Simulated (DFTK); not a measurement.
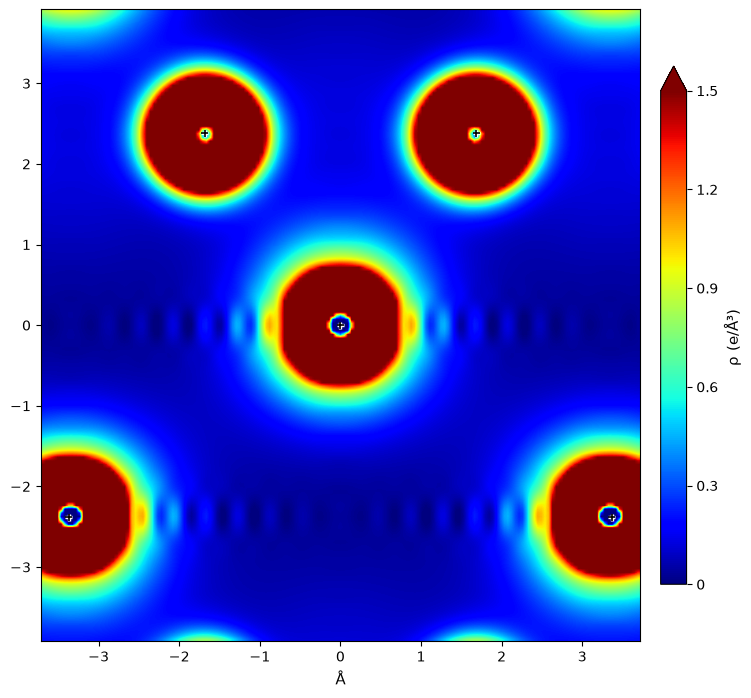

The valence charge density (pseudo) on a plane through atoms (crosses mark nuclei in the plane).

Level of theory: DFTK 0.8.2, Kohn-Sham DFT of a periodic cell, PBE, dojo.nc.sr.PBE.v0_4_1.standard.upf.

Candidates:
A. SiC, a = 3.10 Å, b = 3.09 Å, c = 15.17 Å, α = 90.00°, β = 90.00°, γ = 120.00°. Space group P6₃mc.
B. CsBr, a = 4.33 Å, b = 4.33 Å, c = 4.33 Å, α = 90.00°, β = 90.00°, γ = 90.00°. Space group Pm-3m; a structure from a database of computed crystals, not necessarily the ambient phase.
C. ScTe, a = 4.12 Å, b = 4.12 Å, c = 6.74 Å, α = 90.00°, β = 90.00°, γ = 120.00°. Space group P6₃/mmc; computed pressure about 3 GPa in this cell.

Which system is this?

Answer. Candidate C: ScTe on the (110) plane of the conventional cell, which holds Te and Sc. Sc–Te (2.92 Å): ρ is about 0.26 e/Å³ halfway, with its minimum of 0.22 e/Å³ about 1.2 Å from Sc.

Cost: 3 timed runs behind this (PBE single point; inputs of 2 to 12 atoms) needed 2.4 to 13 min of wall time each, on one thread of various Intel Xeon processors. Launch command: `julia --threads=1 run.jl`. The hosts were shared with other jobs.
